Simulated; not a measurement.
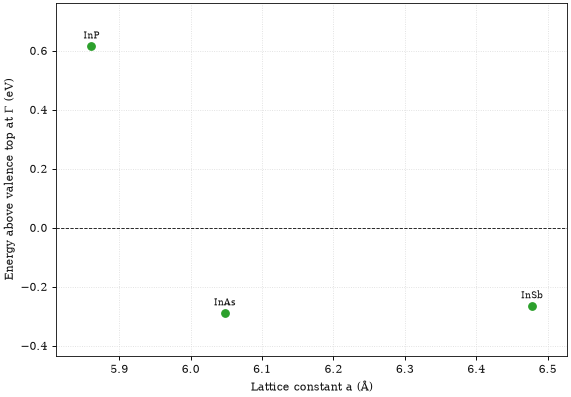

Lowest conduction level at Γ, counted from the valence-band top at Γ, for three zincblende crystals against the lattice constant, each in its database cell. A negative value at Γ means that the s-like level, then filled, lies under the p-like triplet: the bands are inverted and there is no gap. All by LAPW with PBEsol, without spin-orbit coupling, no moments; potentials: all-electron LAPW.

**How does the value at Γ change from P to Sb?**

InP 0.62, InAs −0.29 and InSb −0.27 eV: it falls by 0.88 eV overall, and InAs and InSb lie too close to rank.

| compound | a (Å) | k mesh | Γ (eV) |
| --- | --- | --- | --- |
| InP | 5.861 | 12×12×12 | 0.62 |
| InAs | 6.048 | 10×10×10 | −0.29 |
| InSb | 6.478 | 9×9×9 | −0.27 |

Spin-orbit coupling is left out, which matters for Sb, In and As. LDA, GGA and most meta-GGA functionals understate gaps. Measured InAs has a positive gap at its own volume; this functional understates it. Measured InSb has a positive gap at its own volume; this functional understates it.

Time and hardware: 3 timed runs behind this (inputs of 2 atoms) took 16 to 33 s of wall time each, on one thread (processor not recorded). The program was a development build.
